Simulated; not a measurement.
A series of calculations on NbRu

**1. Relaxation**

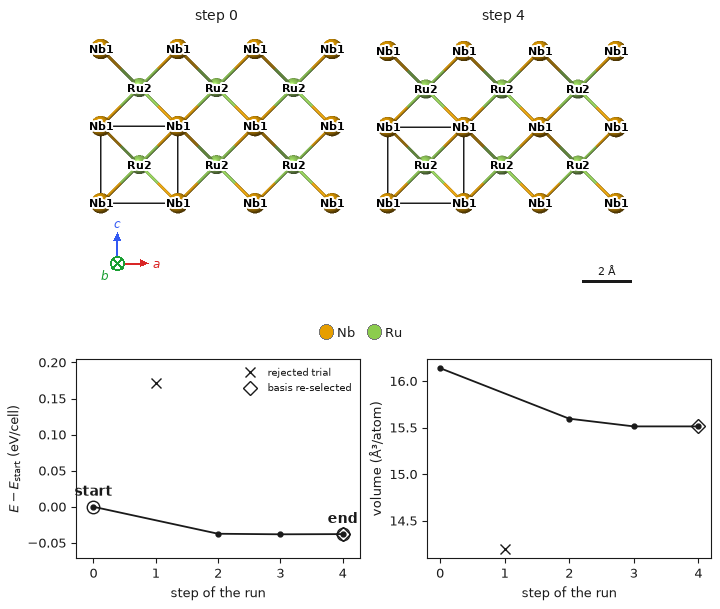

First and last geometry of a relaxation of a crystal of NbRu (set up in Pm-3m) (coarse preliminary run), with the history of the run. Style: ball-and-stick. Shown: the cell of the calculation, repeated 3 × 1 × 2 with one cell outlined, along the b axis.

The calculation used DFT PBEsol, scalar-relativistic, plane waves, PAW.

The input:
```yaml
crystal:
  lattice:
    - [3.184, 0.0, 0.0]
    - [0.0, 3.184, 0.0]
    - [0.0, 0.0, 3.184]
  atoms:
    - { symbol: Nb, position: [0.0, 0.0, 0.0] }
    - { symbol: Ru, position: [0.5, 0.5, 0.5] }
basis:
  ecutwfc: 420
kpoints:
  mp_grid: { grid: [6, 6, 6] }
hamiltonian:
  xc: pbesol
scf:
  occupations: { method: gaussian, width: 0.1 }
output:
  forces: true
  stress: true
  eigenvalues: true
relax:
  adjacent_minimum: "off"
  f_tol: 0.05
  max_steps: 80
  cell: { stress_tol: 0.5 }
```

Launched with:
```bash
dft run input.yaml --threads 1 --pin off --max-ram 2560MiB --backend cpu --events-out ev --progress --plain --runs-dir out
```

Question: What do the curves and the structures tell?

Answer: It converged. The energy falls by 37.8 meV per cell of the calculation in 2 accepted moves (4 points after the start). All forces vanish by symmetry, so only the cell relaxes. The pressure goes from −9.34 to −0.01 GPa. The line search rejected the trial step at point 1 of the run, counted from 0. The SCF was repeated once at an unchanged geometry on a basis and grid sized afresh for the cell, which shifted the energy by 0.3 meV per cell of the calculation at most. The atoms keep their places relative to the cell (all moves are under 0.005 Å). Cell: a = b = c 3.184 → 3.142 Å (−1.3 %). Volume −3.9 %. Near-neighbour distances that change, for instance: Nb1–Nb1 3.184 → 3.142 Å, Nb1–Ru2 2.757 → 2.721 Å. The space group stays Pm-3m (No. 221).

**2. Relaxation**

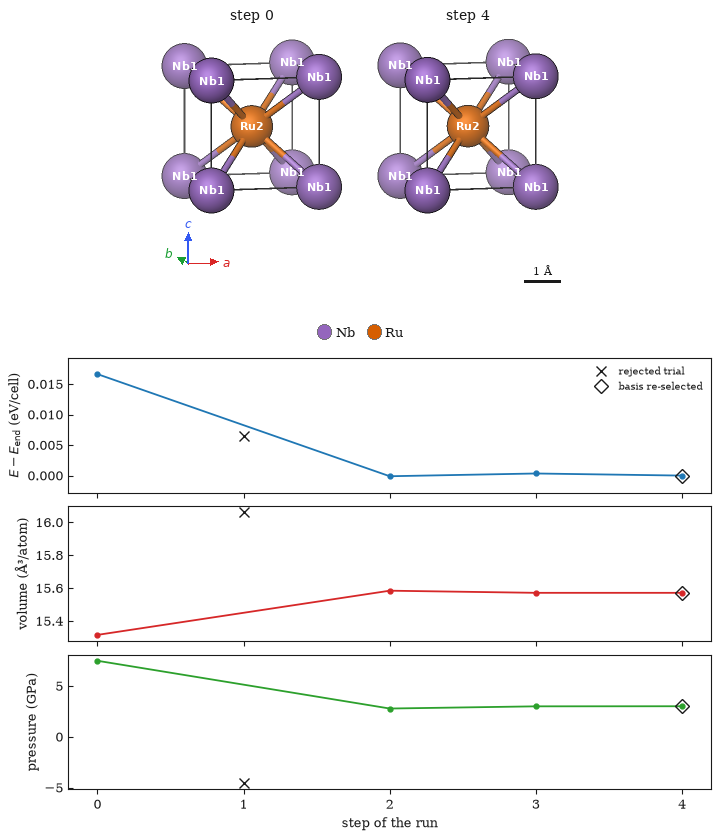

First and last geometry of a relaxation of crystalline NbRu (set up in Pm-3m), with the history of the run. The picture is a ball-and-stick view of the cell of the calculation, seen slightly off an axis.

Case: relaxed at 3 GPa.

These are results of an electronic-structure code, DFT r2SCAN, scalar-relativistic, plane waves, PAW, not measurements. (plane-wave cutoff 500 eV; k-point mesh 14 × 14 × 14; occupations gaussian; smearing width 0.1 eV; target pressure 3 GPa; no spin polarisation; cell and atoms relaxed; force threshold 0.008 eV/Å; at most 50 steps)

Read the history and describe the run.

It converged. No atom moves by more than 0.005 Å relative to the cell. The volume changes by +1.7 %, with a = b = c 3.129 → 3.146 Å (+0.6 %). Near-neighbour distances that change, for instance: Nb1–Nb1 3.129 → 3.146 Å, Nb1–Ru2 2.710 → 2.725 Å. The space group stays Pm-3m (No. 221). Over 2 accepted moves (4 points after the start) the energy falls by 16.6 meV per cell of the calculation. With the target pressure of 3 GPa, the enthalpy E + pV changes by −7.1 meV per cell of the calculation. All forces vanish by symmetry, so only the cell relaxes. The pressure goes from 7.48 to 3.01 GPa. The line search rejected the trial step at point 1 of the run, counted from 0. At 1 point the geometry stayed and the basis and grid were re-selected for the new cell (energy shift of 0.3 meV per cell of the calculation at most each time). The run took 51 s on 1 thread of Arm Neoverse V1, on a shared host, peak memory 0.44 GiB.

**3. A change**

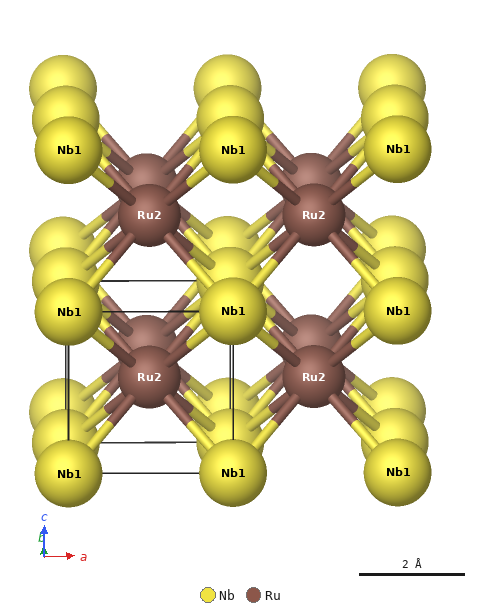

The starting point is solid NbRu (set up in Pm-3m). Style: ball-and-stick. Shown: the cell of the calculation, repeated 2 × 2 × 2 with one cell outlined, from a free direction.

All numbers below come from an electronic-structure code, DFT PBEsol, scalar-relativistic, plane waves, PAW. Settings: plane-wave cutoff 420 eV; k-point mesh 16 × 16 × 16; occupations gaussian; smearing width 0.1 eV; no spin polarisation.

Now this is done to it. Equal strain along all axes, +6.0 %, is applied. Symmetry leaves the atoms no freedom, so this is a single point.

### What does the calculation give for the changed structure?

Energy change: +327 meV per atom. The pressure goes from 0.0 to −30.2 GPa. All forces vanish by symmetry. Among the bonded contacts that change: Nb–Ru 2.719 → 2.882 Å. The space group stays Pm-3m (No. 221).

Drawn alike, the variant:

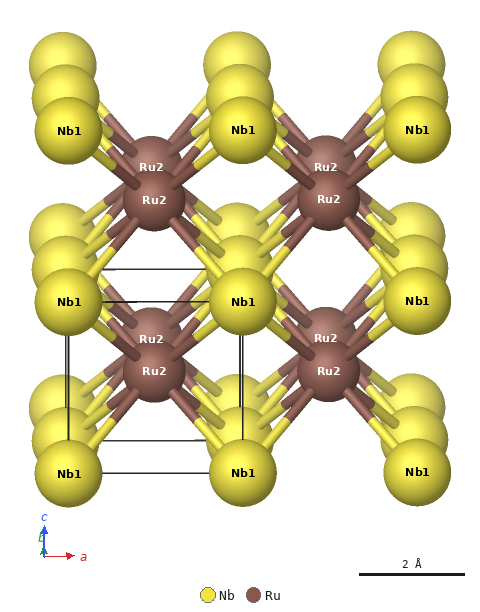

**4. A change**

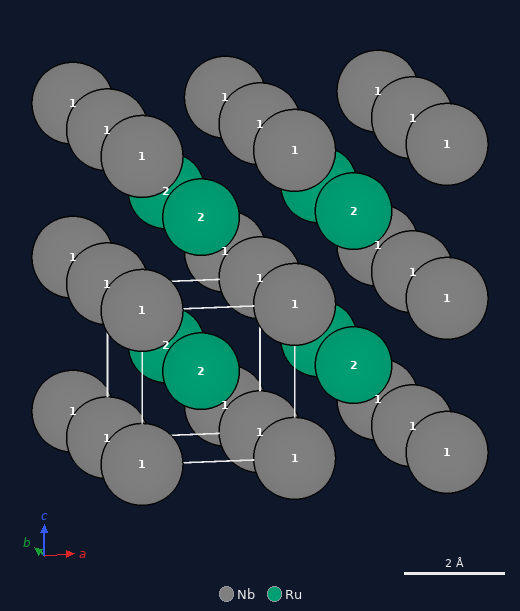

Reference structure: crystalline NbRu (set up in Pm-3m). Style: spheres-only. Shown: the cell of the calculation, repeated 2 × 2 × 2 with one cell outlined, slightly off an axis.

These are results of an electronic-structure code, DFT r2SCAN, scalar-relativistic, plane waves, PAW, not measurements. Set-up: plane-wave cutoff 500 eV; k-point mesh 16 × 16 × 16; occupations gaussian; smearing width 0.1 eV; no spin polarisation.

The variant: Strain along c alone, +6.0 %, is applied. Symmetry leaves the atoms no freedom, so this is a single point.

Input file:
```yaml
crystal:
  lattice:
    - [3.1586831065, 0.0, 0.0]
    - [0.0, 3.1586831065, 0.0]
    - [0.0, 0.0, 3.3482040929]
  atoms:
    - { symbol: Nb, position: [0.0, 0.0, 0.0] }
    - { symbol: Ru, position: [0.5, 0.5, 0.5] }
basis:
  ecutwfc: 500
kpoints:
  mp_grid: { grid: [16, 16, 16] }
hamiltonian:
  xc: r2scan
scf:
  occupations: { method: gaussian, width: 0.1 }
output:
  forces: true
  stress: true
  eigenvalues: true
```

Command:
```bash
dft run input.yaml --threads 1 --pin off --max-ram 2560MiB --backend cpu --events-out ev --progress --plain --runs-dir out
```

What does the calculation give for the changed structure?

Some distances before and after: Nb–Nb 3.159 → 3.159 to 3.348 Å, Ru–Ru 3.159 → 3.159 to 3.348 Å, Nb–Ru 2.735 → 2.791 Å. The space group (tolerance 0.01 Å) goes from Pm-3m (No. 221) to P4/mmm (No. 123). Energy change: +20.6 meV per atom. Pressure: 0.1 GPa before, −12.7 GPa after. The principal stresses (compression positive) are −8.8 GPa along c and −14.6 GPa across it. All forces vanish by symmetry.

The changed structure in the same view:

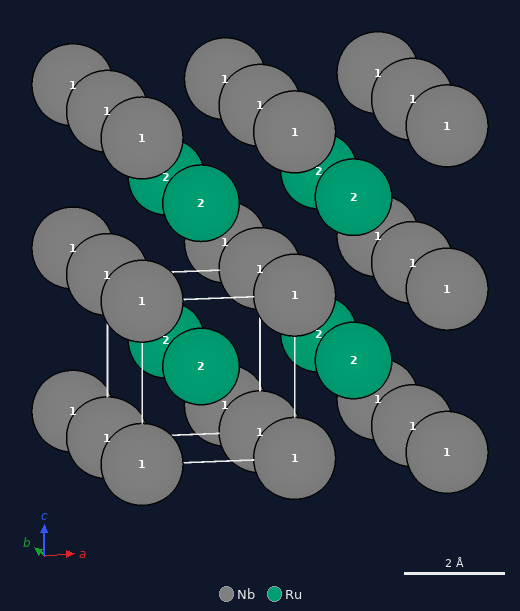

**5. Series**

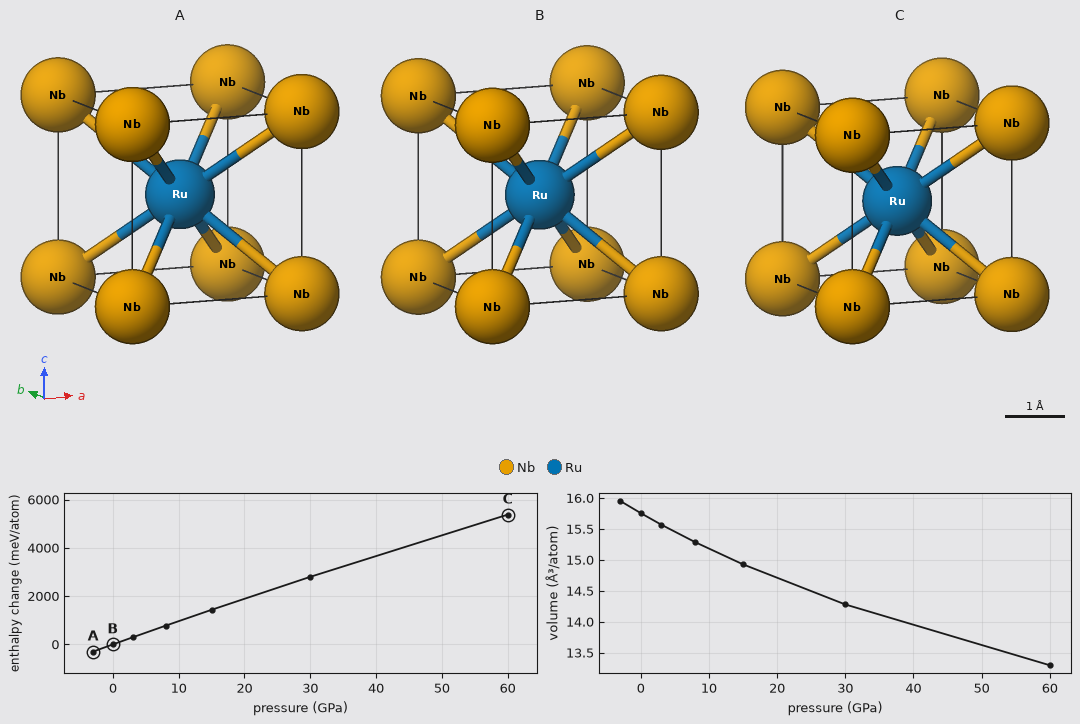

Members of a series of calculations on crystalline NbRu (set up in Pm-3m), marked on the first curve. The picture is a ball-and-stick view of the cell of the calculation, seen slightly off an axis.

Theory: DFT r2SCAN, scalar-relativistic, plane waves, PAW. (plane-wave cutoff 500 eV; k-point mesh 14 × 14 × 14; occupations gaussian; smearing width 0.1 eV; no spin polarisation)

### How does the crystal respond to pressure?

The structure is relaxed at several pressures. A (pressure −3.0 GPa): enthalpy change −297 meV/atom, volume 15.95 Å³ per atom. B (pressure 0.0 GPa): enthalpy change 0.0 meV/atom, volume 15.76 Å³ per atom. C (pressure 60.0 GPa): enthalpy change 5377 meV/atom, volume 13.30 Å³ per atom. The rest compares A with C. Cell: a = b = c 3.172 → 2.985 Å (−5.9 %). Volume −16.6 %. Some distances before and after: Nb–Ru 2.747 → 2.585 Å.

**6. Series**

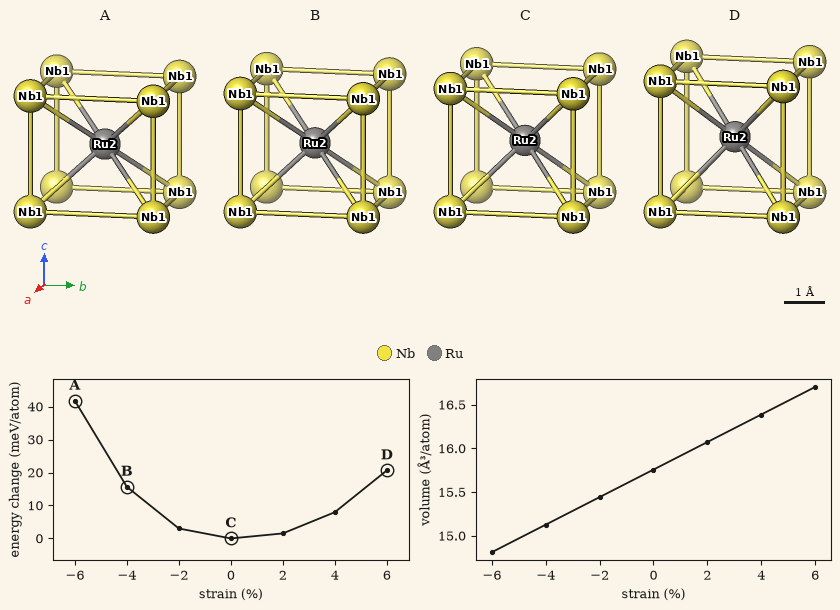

Members of a series of calculations on solid NbRu (set up in Pm-3m), marked on the first curve. Style: ball-and-stick. Shown: the cell of the calculation, slightly off an axis.

Method: DFT r2SCAN, scalar-relativistic, plane waves, PAW. Settings: plane-wave cutoff 500 eV; k-point mesh 16 × 16 × 16; occupations gaussian; smearing width 0.1 eV; no spin polarisation.

> Which kind of strain is it, and how does the structure respond?

Strain along c alone, the other axes held, atoms relaxed. A (strain −6.0 %): energy change 41.8 meV/atom, volume 14.81 Å³ per atom. B (strain −4.0 %): energy change 15.7 meV/atom, volume 15.13 Å³ per atom. C (strain 0.0 %): energy change 0.0 meV/atom, volume 15.76 Å³ per atom. D (strain 6.0 %): energy change 20.6 meV/atom, volume 16.70 Å³ per atom. The rest compares A with D. Cell: a = b unchanged at 3.159 Å, c 2.969 → 3.348 Å (+12.8 %). Volume +12.8 %. Near-neighbour distances before and after: Nb–Nb 2.969 → 3.348 Å, Ru–Ru 2.969 → 3.348 Å, Nb–Ru 2.682 → 2.791 Å.
